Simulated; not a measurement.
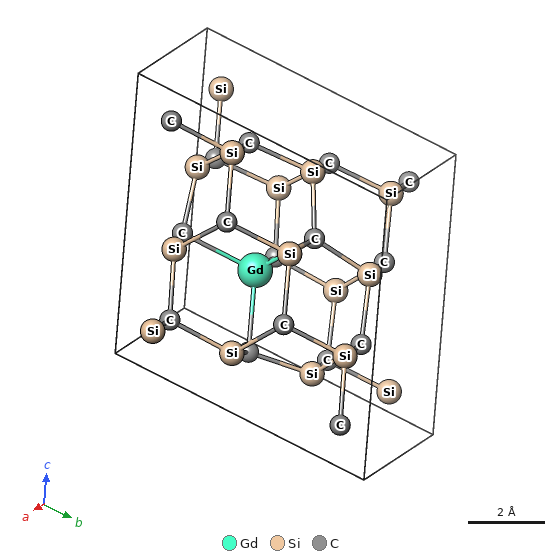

An orthographic ball-and-stick view of the structure, slightly off an axis. The edges of the supercell are marked. The host is SiC, in a cell of 32 sites, and the cell is neutral.

> What kind of defect was put in?

Gadolinium on a silicon site (a substitutional impurity). It is bonded to four C in a tetrahedral arrangement at about 2.2 Å.

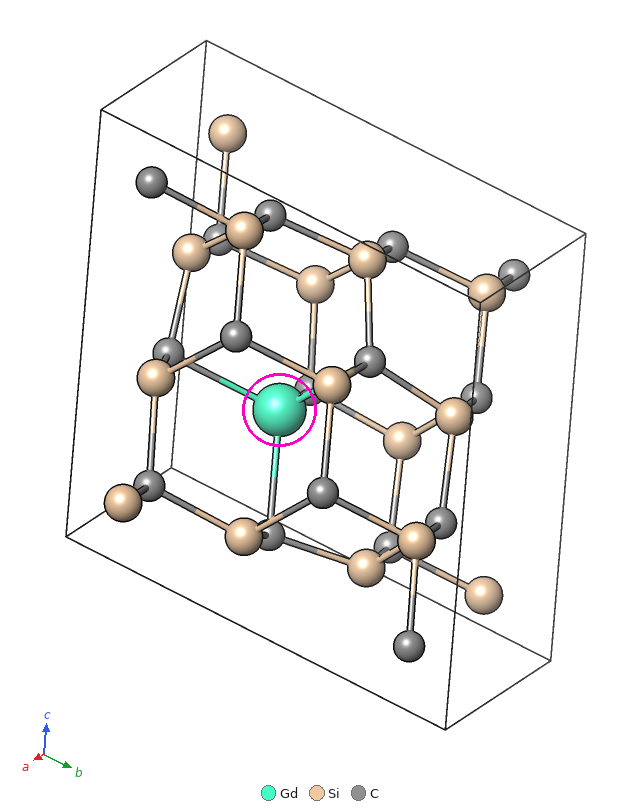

The same cell with a ring at the defect's site.

The atoms were relaxed in the host's cell with DFT PBEsol, scalar-relativistic, plane waves, PAW.

The PBEsol relaxation behind this (32 atoms in its input) needed 36 s (wall time) on 8 threads of Arm Neoverse N1, with a peak memory of 1.1 GiB. The machine was shared with other jobs. The program was a development build.
